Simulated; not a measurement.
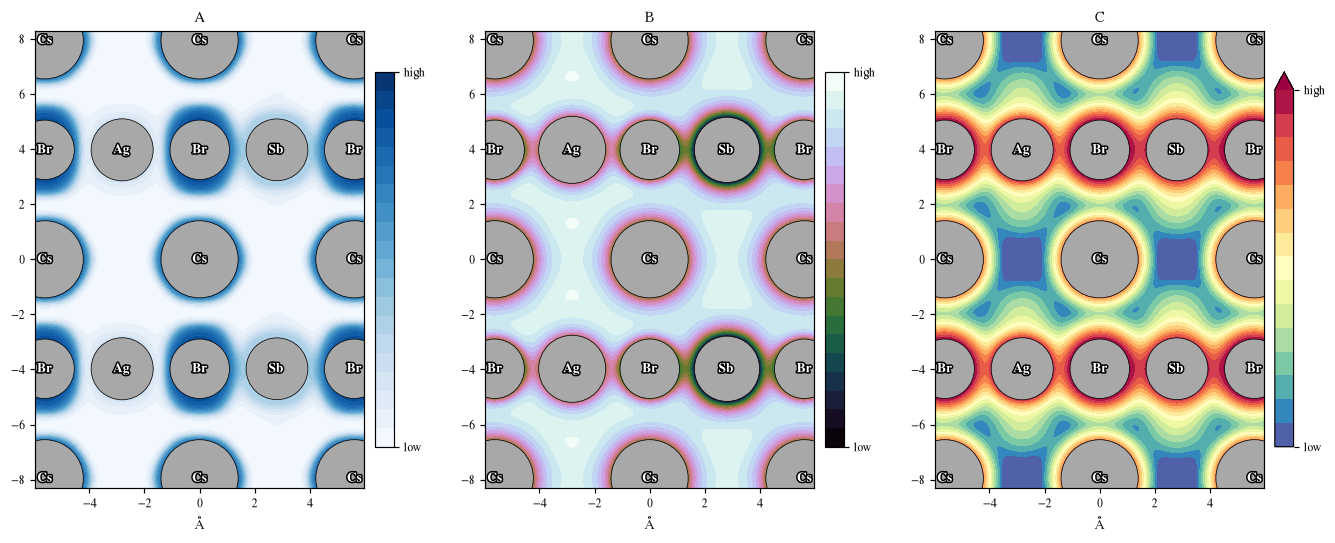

Cs₂AgSbBr₆: 3 fields on the (011) plane of the conventional cell, with unlabelled colour scales. Grey discs cover the atomic cores.

Space group Fm-3m; a structure from a database of computed crystals, not necessarily the ambient phase.

Computed with DFT r2SCAN, scalar-relativistic, plane waves, PAW.

```yaml
crystal:
  lattice:
    - [11.24205, 0.00000, 0.00000]
    - [0.00000, 11.24205, 0.00000]
    - [0.00000, 0.00000, 11.24205]
  atoms:
    - { symbol: Cs, position: [0.75000, 0.25000, 0.25000] }
    - { symbol: Cs, position: [0.25000, 0.75000, 0.25000] }
    - { symbol: Cs, position: [0.25000, 0.25000, 0.75000] }
    - { symbol: Cs, position: [0.75000, 0.75000, 0.75000] }
    - { symbol: Cs, position: [0.25000, 0.25000, 0.25000] }
    - { symbol: Cs, position: [0.75000, 0.75000, 0.25000] }
    - { symbol: Cs, position: [0.75000, 0.25000, 0.75000] }
    - { symbol: Cs, position: [0.25000, 0.75000, 0.75000] }
    - { symbol: Ag, position: [0.50000, 0.00000, 0.00000] }
    - { symbol: Ag, position: [0.00000, 0.50000, 0.00000] }
    - { symbol: Ag, position: [0.00000, 0.00000, 0.50000] }
    - { symbol: Ag, position: [0.50000, 0.50000, 0.50000] }
    - { symbol: Sb, position: [0.00000, 0.00000, 0.00000] }
    - { symbol: Sb, position: [0.50000, 0.50000, 0.00000] }
    - { symbol: Sb, position: [0.50000, 0.00000, 0.50000] }
    - { symbol: Sb, position: [0.00000, 0.50000, 0.50000] }
    - { symbol: Br, position: [0.24945, 0.00000, 0.00000] }
    - { symbol: Br, position: [0.74945, 0.50000, 0.00000] }
    - { symbol: Br, position: [0.74945, 0.00000, 0.50000] }
    - { symbol: Br, position: [0.24945, 0.50000, 0.50000] }
    - { symbol: Br, position: [0.00000, 0.00000, 0.24945] }
    - { symbol: Br, position: [0.50000, 0.50000, 0.24945] }
    - { symbol: Br, position: [0.50000, 0.00000, 0.74945] }
    - { symbol: Br, position: [0.00000, 0.50000, 0.74945] }
    - { symbol: Br, position: [0.75055, 0.00000, 0.00000] }
    - { symbol: Br, position: [0.25055, 0.50000, 0.00000] }
    - { symbol: Br, position: [0.25055, 0.00000, 0.50000] }
    - { symbol: Br, position: [0.75055, 0.50000, 0.50000] }
    - { symbol: Br, position: [0.00000, 0.24945, 0.00000] }
    - { symbol: Br, position: [0.50000, 0.74945, 0.00000] }
    - { symbol: Br, position: [0.50000, 0.24945, 0.50000] }
    - { symbol: Br, position: [0.00000, 0.74945, 0.50000] }
    - { symbol: Br, position: [0.50000, 0.25055, 0.00000] }
    - { symbol: Br, position: [0.00000, 0.75055, 0.00000] }
    - { symbol: Br, position: [0.00000, 0.25055, 0.50000] }
    - { symbol: Br, position: [0.50000, 0.75055, 0.50000] }
    - { symbol: Br, position: [0.50000, 0.00000, 0.25055] }
    - { symbol: Br, position: [0.00000, 0.50000, 0.25055] }
    - { symbol: Br, position: [0.00000, 0.00000, 0.75055] }
    - { symbol: Br, position: [0.50000, 0.50000, 0.75055] }
```

Question: Match the panels to the quantities (electron localisation function, electrostatic potential energy of an electron and valence pseudo-density).

Answer: Panel A: electron localisation function. Panel B: electrostatic potential energy of an electron (low next to the atoms, rising into the space between them). Panel C: valence pseudo-density. From the grid: Sb–Br (2.80 Å): the density is about 0.33 e/Å³ at the midpoint; the ELF is about 0.45 at the midpoint. Ag–Br (2.82 Å): ρ is about 0.24 e/Å³ halfway; the ELF is about 0.20 at the midpoint.

A run of the r2SCAN single point behind this (10 atoms in its input) took 2.2 min (wall time) on 2 threads of Arm Neoverse V1, with a peak memory of 2.2 GiB. The command was `dft run input.yaml --threads 2 --pin off --max-ram 5120MiB --backend cpu --events-out ev --progress --plain --runs-dir out`. The host was shared, and the program was a development build.
